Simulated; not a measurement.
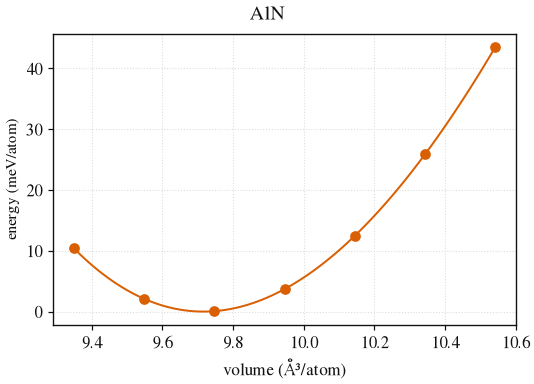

The figure shows the energy against volume for AlN, space group P6_3/mmc (No. 194).

Structure:
```xyz
4
Lattice="3.3121 0.0000 0.0000 -1.6561 2.8684 0.0000 0.0000 0.0000 4.1876" Properties=species:S:1:pos:R:3 pbc="T T T"
Al    1.6561    0.9561    1.0469
Al    0.0000    1.9123    3.1407
N     1.6561    0.9561    3.1407
N     0.0000    1.9123    1.0469
```

Calculation: plane-wave DFT, no spin polarisation; energies at scaled volumes of the given cell, shape and fractions fixed, counted from the fit's minimum, third-order Birch-Murnaghan fit. Level: r2SCAN.

```
       setting        value
        k mesh        9×9×7
   occupations  Fermi–Dirac
smearing width      0.05 eV
    potentials   built-in PAW
   wave cutoff       500 eV
density cutoff      2000 eV
```

This calculation gives: equilibrium volume 9.72 Å³/atom and bulk modulus 227 GPa.

Now the level changes from r2SCAN to LDA. The second calculation uses wave cutoff 420.0 eV. Predict the effect.

The equilibrium volume falls from 9.72 to 9.54 Å³/atom (−1.9 %) and the bulk modulus hardly changes (227 and 226 GPa).

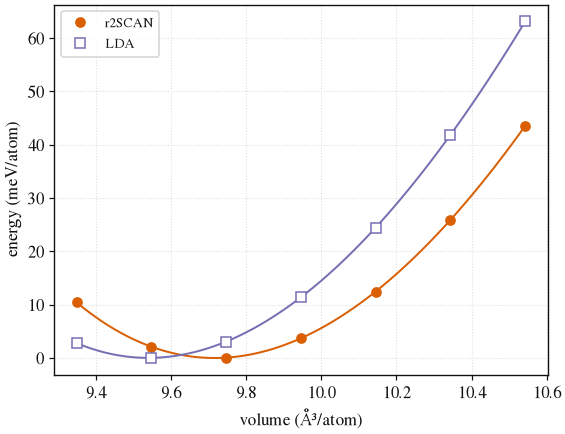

The two results together.

For both, limits of the calculation: the atomic fractions, and in a volume scan the shape, are frozen while scaling, which makes layered, chain and framework solids too stiff.

V0 and the bulk modulus come from third-order Birch–Murnaghan fits.

Wall times with 4 atoms in the input: LDA single point (7 runs), 0.9 to 1.2 s each; r2SCAN single point (7 runs), 2.1 to 2.9 s each; LDA equation of state, 7.2 s; r2SCAN equation of state, 17 s. They ran on one thread of Intel Xeon at 2.3 GHz. This isn't a like-for-like benchmark. The hosts were shared, so the times are rough. The program was a development build.
